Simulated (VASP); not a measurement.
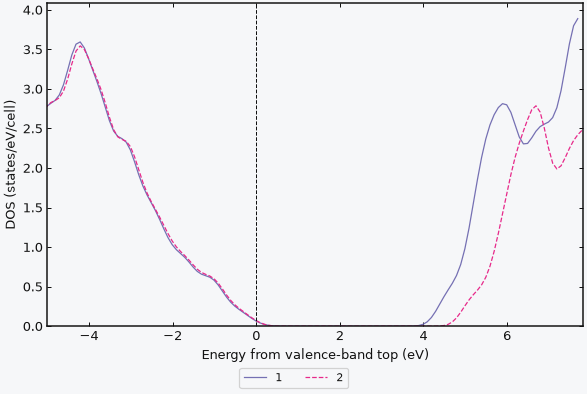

Total densities of states of C, space group P6_3/mmc, 8 atoms in the cell (a = 2.522 Å, c = 8.237 Å (hexagonal axes)), by two methods on the same cell. The DOS curves are built from the levels of the k mesh with Gaussians 0.55 eV wide, which also blur the band edges; ripples of that width can come from the mesh. Each is counted from its own valence-band top.

**Which curve is which? The methods: PBE, MS2.**

1 is PBE; 2 is MS2. PBE gives a gap of 4.41 eV and MS2 gives a gap of 5.00 eV.

Settings. PBE: VASP PAW PBE potentials, release 54 (C), no spin polarisation, no spin-orbit coupling, 12×12×4 k mesh, 520 eV cutoff, Fermi-Dirac smearing of 0.05 eV (VASP). MS2: VASP PAW PBE potentials, release 64 (C), no spin polarisation, no spin-orbit coupling, 12×12×4 k mesh, 520 eV cutoff, Fermi-Dirac smearing of 0.05 eV (VASP).

Gaps are the smallest over all k points computed. The cell is at 3 GPa in PBE and −4 GPa in MS2. LDA, GGA and most meta-GGA functionals understate gaps. This is a hexagonal form of diamond, not graphite. MS2: the PAW data sets were made with another functional.

Wall time of the runs with 8 atoms in the input: PBE band structure, 2.7 min on one MPI rank of Intel Xeon Platinum 8488C (Sapphire Rapids); MS2 band structure, 5 min on one MPI rank of Intel Xeon Platinum 8559C (Emerald Rapids). Launch command: `mpirun -np 1 vasp_std > vasp.out`. This isn't a like-for-like benchmark. The hosts were shared with other jobs, which can slow a run.
